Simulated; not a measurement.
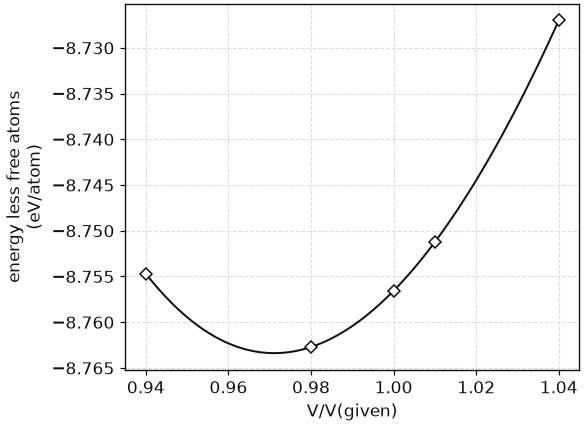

The picture above shows the energy less free atoms against V/V(given) for ZrB₂, space group P6/mmm (No. 191).

Starting cell:
```cif
data_structure
_symmetry_space_group_name_H-M 'P 1'
_symmetry_Int_Tables_number 1
_cell_length_a 3.1650
_cell_length_b 3.1650
_cell_length_c 3.5200
_cell_angle_alpha 90.000
_cell_angle_beta 90.000
_cell_angle_gamma 120.000
_cell_volume 30.54
loop_
_atom_site_label
_atom_site_type_symbol
_atom_site_fract_x
_atom_site_fract_y
_atom_site_fract_z
_atom_site_occupancy
Zr1 Zr 0.00000 0.00000 0.00000 1
B1 B 0.33333 0.66667 0.50000 1
B2 B 0.66667 0.33333 0.50000 1
```

Method: periodic Kohn-Sham DFT of a crystal at fixed atoms, scaled to the stated factor times the given cell; pressure positive in compression, energy less spherical unpolarised free atoms. Level: LDA.

| setting | value |
| --- | --- |
| method | all-electron LAPW |
| relativity | scalar |
| k mesh | 13×13×10 |
| occupations | Fermi–Dirac |
| smearing width | 0.03 eV |
| basis error target | 1 (meV/atom) |
| nucleus | Gaussian |

V(given) is 10.18 Å³/atom.

From this curve and the settings, what does the calculation give for the pressure at the same points?

The pressure falls from 9.0 GPa at V/V(given) 0.94 to −15.7 GPa at 1.04, and changes sign near 0.97.

| V/V(given) | pressure (GPa) |
| --- | --- |
| 0.94 | 9.0 |
| 0.98 | −2.4 |
| 1.00 | −7.3 |
| 1.01 | −9.5 |
| 1.04 | −15.7 |

Limits of the calculation: the atomic fractions, and in a volume scan the shape, are frozen while scaling, which makes layered, chain and framework solids too stiff.

Timing: 5 timed runs behind this (inputs of 3 atoms) took 23 to 33 s of wall time each (median 23 s), on one thread of Arm Neoverse V1. Launch command: `dft run input.yaml --threads 1 --pin off --max-ram 4096MiB --backend cpu --events-out ev --progress --plain --runs-dir out`. The hosts were shared, so the times are rough. The program was a development build.
